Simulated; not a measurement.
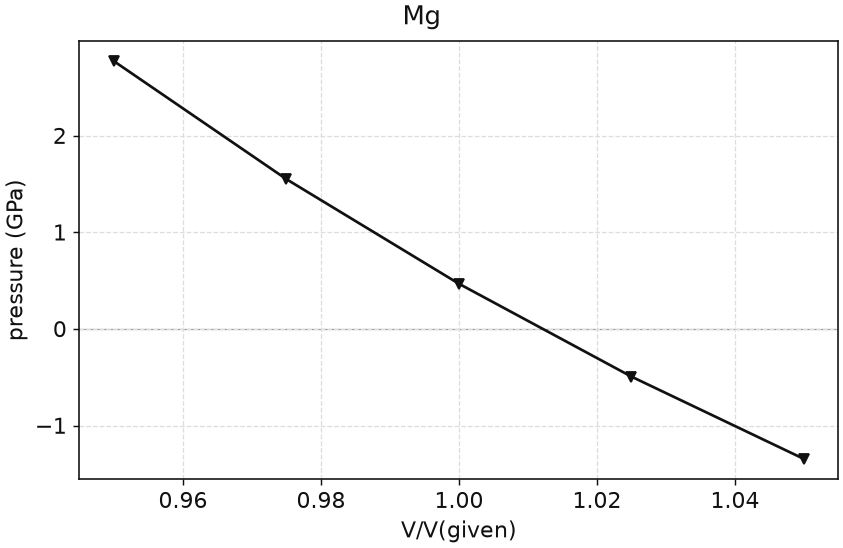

Plotted: pressure against V/V(given) for Mg, space group Im-3m (No. 229).

Cell as given: a = 3.071 Å, b = 3.071 Å, c = 3.071 Å, α = 109.47°, β = 109.47°, γ = 109.47°; 1 atom.

Computed with an electronic-structure code: periodic Kohn-Sham DFT of a crystal at fixed atoms, scaled to the stated factor times the given cell; pressure positive in compression. Level: r2SCAN.

- method: frozen-core PAW
- relativity: scalar
- k mesh: 14×14×14
- occupations: Fermi–Dirac
- smearing width: 0.08 eV
- wave cutoff: 500 eV
- PAW set: soft_2

V(given) is 22.29 Å³/atom.

**How does the pressure vary with V/V(given)?**

It falls from 2.770 GPa at V/V(given) 0.950 to −1.346 GPa at 1.050, and changes sign near 1.012.

**What does the calculation give for the volume at zero pressure from a fit of the pressures?**

22.6 Å³/atom.

**What does the calculation give for the bulk modulus from that fit?**

39.1 GPa.

Limits of the calculation: PAW files made with PBE.

Run times: 5 timed runs behind this took 2.8 to 8.9 s of wall time each (median 2.8 s), on one thread (processor not recorded). The program was a development build.
